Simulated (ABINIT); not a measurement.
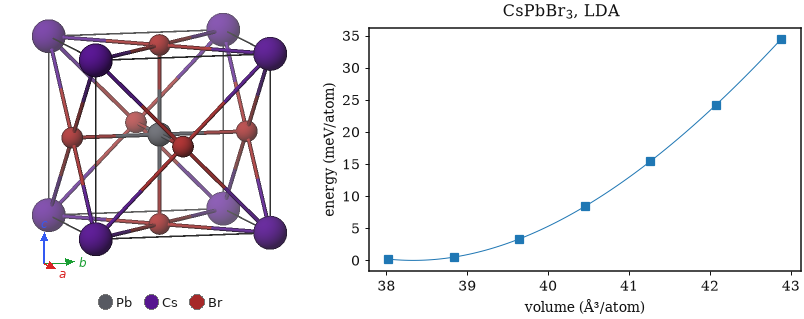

The figure shows the energy against volume for CsPbBr₃, space group Pm-3m (No. 221). The conventional cell is drawn beside the plot.

Starting cell:
```
Pb Cs Br
1.0
     5.87000    0.00000    0.00000
     0.00000    5.87000    0.00000
     0.00000    0.00000    5.87000
Pb Cs Br
1 1 3
Direct
  0.50000 0.50000 0.50000
  0.00000 0.00000 0.00000
  0.50000 0.50000 0.00000
  0.50000 0.00000 0.50000
  0.00000 0.50000 0.50000
```

How it was computed, with ABINIT 10.8.3: plane-wave DFT, no spin polarisation; energies at scaled volumes of the given cell, shape and fractions fixed, counted from the fit's minimum, third-order Birch-Murnaghan fit. Level: LDA.

k mesh 5×5×5; occupations Fermi–Dirac; smearing width 0.05 eV; potentials JTH PAW LDA v2.0; wave cutoff 707.5 eV; program settings ecut fine grid 1306.15 eV.

From this curve and the settings, what does the calculation give for the pressure at the same points?

The pressure falls from 0.06 GPa at volume 38.03 Å³/atom to −2.30 GPa at 42.88 Å³/atom.

| volume (Å³/atom) | pressure (GPa) |
| --- | --- |
| 38.03 | 0.06 |
| 38.83 | −0.46 |
| 39.64 | −0.93 |
| 40.45 | −1.34 |
| 41.26 | −1.70 |
| 42.07 | −2.02 |
| 42.88 | −2.30 |

Limits of the calculation: pressures at fixed basis lie under the slope of the energies; spin-orbit coupling left out, heavy elements.

The LDA equation of state behind this (5 atoms in its input) took 5.7 min on 4 MPI ranks of Intel Xeon Platinum 8375C (Ice Lake). The command was `mpirun --bind-to none -np 4 abinit run.abi > log 2>&1`. The host was shared with other jobs.
